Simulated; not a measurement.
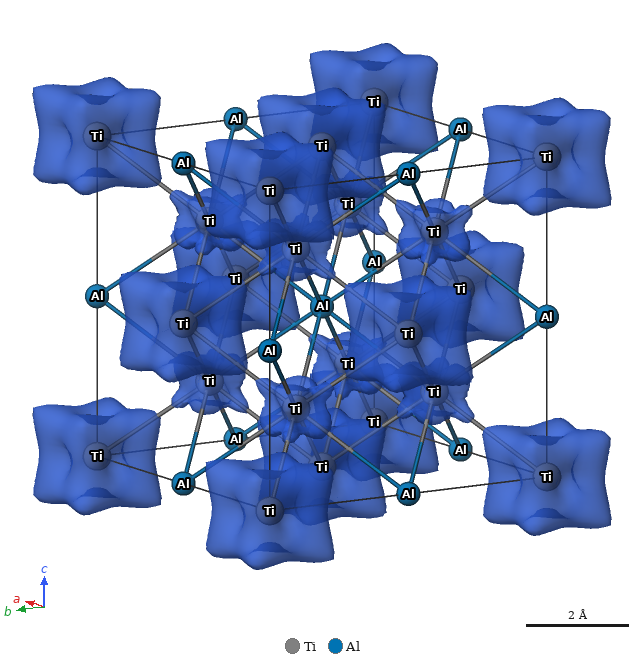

The picture shows: Ti3Al. Isosurfaces of the spin density at +0.08 (blue) and −0.08 e/Å³ (red), seen at an oblique angle. Sticks mark near contacts.

Space group Fm-3m; a cell that goes back to a database of computed crystals (as listed there, or changed since), not necessarily the ambient phase; spin-polarised.

Theory: DFT r2SCAN, scalar-relativistic, plane waves, PAW.

The density is the valence pseudo-density of a PAW calculation; it isn't the true density close to the nuclei.

> Describe the spin distribution.

The largest spin moments sit on Ti: +1.4 μB (×4) in one cell of 16 atoms, with smaller moments on other sites: Ti (up to +0.28 μB) and Al (up to −0.06 μB): parallel moments (a ferromagnetic arrangement) in this solution. The cell of the calculation (4 atoms) carries 2.5 μB of net spin moment. Only one sign reaches the isovalue.

A run of the r2SCAN single point behind this (4 atoms in its input) took 1.7 min (wall time) on one thread of Arm Neoverse V2, with a peak memory of 0.81 GiB. The host was shared, so the time is rough. The program was a development build.
